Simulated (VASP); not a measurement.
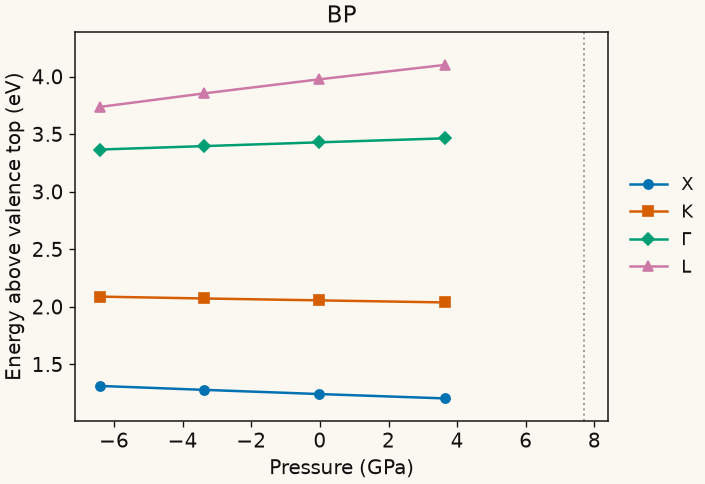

Lowest conduction level at each named k point, counted from the valence-band top at Γ. One run is left out (dotted line).

System: zincblende BP, space group F-43m, 2 atoms in the primitive cell. The cell is scaled uniformly. Computed with VASP 6.6.1: LDA, VASP PAW LDA potentials, release 64 (P, B), no spin polarisation, no spin-orbit coupling, 8×8×8 k mesh, 520 eV cutoff, Gaussian smearing of 0.02 eV.

| pressure | X (eV) | K (eV) | Γ (eV) | L (eV) | volume (Å³/atom) |
| --- | --- | --- | --- | --- | --- |
| −6.4 GPa | 1.31 | 2.09 | 3.37 | 3.74 | 11.77 |
| −3.4 GPa | 1.28 | 2.07 | 3.40 | 3.85 | 11.54 |
| 0.0 GPa | 1.24 | 2.06 | 3.43 | 3.98 | 11.31 |
| 3.6 GPa | 1.20 | 2.04 | 3.46 | 4.10 | 11.09 |

What does the missing run, at 7.7 GPa, give?

Answer. Fits through the other points give 1.16 eV at X, 2.02 eV at K, 3.50 eV at Γ and 4.25 eV at L (straight lines). The run itself gives 1.16, 2.02, 3.50 and 4.23 eV, within 0.02 eV of the estimates.

Which of these conduction levels is lowest, and does that change?

Answer. The lowest is the one at X, over the whole range.

The smallest gap over all k points computed is 1.22, 1.20, 1.18, 1.16 and 1.14 eV in turn; it lies up to 0.09 eV under the lowest value plotted. LDA, GGA and most meta-GGA functionals understate gaps.

Timing: 5 timed runs behind this (LDA equation of state; inputs of 2 atoms) needed 1.9 to 2.4 s of wall time each (median 2 s), on one MPI rank of Intel Xeon 6975P-C (Granite Rapids). Launch command: `mpirun -np 1 vasp_std > vasp.out`. The hosts were shared with other jobs, which can slow a run.
